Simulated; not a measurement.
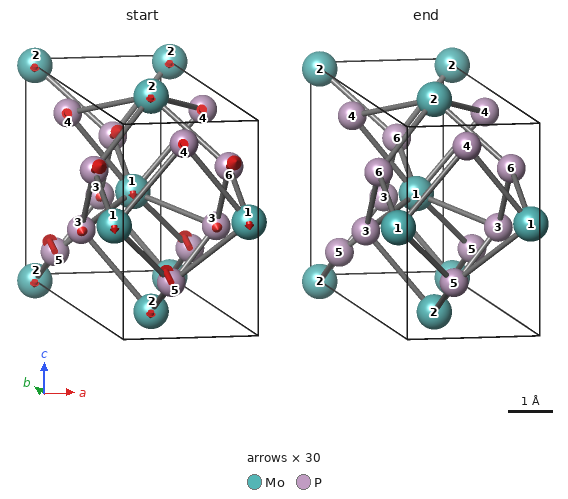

The structure of a crystal of MoP2 (set up in Cmc2_1) before (left) and after (right) a relaxation, at one scale. The red arrows give the displacements (the part carried along by the change of the cell is left out), magnified 30 times.

Style: ball-and-stick. Shown: the conventional cell (2 times the calculation's cell), slightly off an axis. Lengths and directions refer to the drawn axes.

Case: relaxed functional: LDA.

Computed with DFT LDA, scalar-relativistic, plane waves, PAW.

Input
```yaml
crystal:
  lattice:
    - [1.5816962839, -5.5984783355, 0.0]
    - [1.5816962839, 5.5984783355, 0.0]
    - [0.0, 0.0, 4.99442287]
  atoms:
    - { symbol: Mo, position: [0.90647496, 0.09352504, 0.49906604] }
    - { symbol: Mo, position: [0.09352504, 0.90647496, 0.99906604] }
    - { symbol: P, position: [0.5691203, 0.4308797, 0.38022744] }
    - { symbol: P, position: [0.4308797, 0.5691203, 0.88022744] }
    - { symbol: P, position: [0.29964667, 0.70035333, 0.19570753] }
    - { symbol: P, position: [0.70035333, 0.29964667, 0.69570753] }
basis:
  ecutwfc: 420
kpoints:
  mp_grid: { grid: [12, 12, 8] }
hamiltonian:
  xc: lda
scf:
  occupations: { method: gaussian, width: 0.1 }
output:
  forces: true
  stress: true
  eigenvalues: true
relax:
  adjacent_minimum: "off"
  f_tol: 0.01
  max_steps: 60
  cell: { stress_tol: 0.05 }
```

Run as
```bash
dft run input.yaml --threads 1 --pin off --max-ram 2560MiB --backend cpu --events-out ev --progress --plain --runs-dir out
```

What changed between the two?

The energy falls by 14.4 meV per atom in 4 accepted moves (5 points after the start). The largest force component goes from 0.23 to 0.0078 eV/Å. The pressure goes from −6.93 to 0.01 GPa. At 1 point the geometry stayed and the basis and grid were re-selected for the new cell (energy shift of 0.1 meV per atom at most each time). The largest moves relative to the cell, 0.031 Å, are those of P5 and P6. P5 goes along [0 2 1]. By element the largest moves are P 0.031 Å, Mo 0.007 Å. The volume changes by −3.9 %, with a 3.163 → 3.109 Å (−1.7 %), b 11.197 → 11.086 Å (−1.0 %), c 4.994 → 4.932 Å (−1.3 %). Some distances before and after: Mo1–P6 2.508 → 2.463 Å, Mo1–P4 2.490 → 2.456 Å, Mo1–P3 2.484 → 2.455 Å, Mo1–P5 2.496 → 2.469 Å. The space group stays Cmc2_1 (No. 36). The run took 4.3 min on 1 thread of AMD EPYC 7R43 64-Core Processor (Zen 3), with other jobs on the host, peak memory 0.73 GiB.
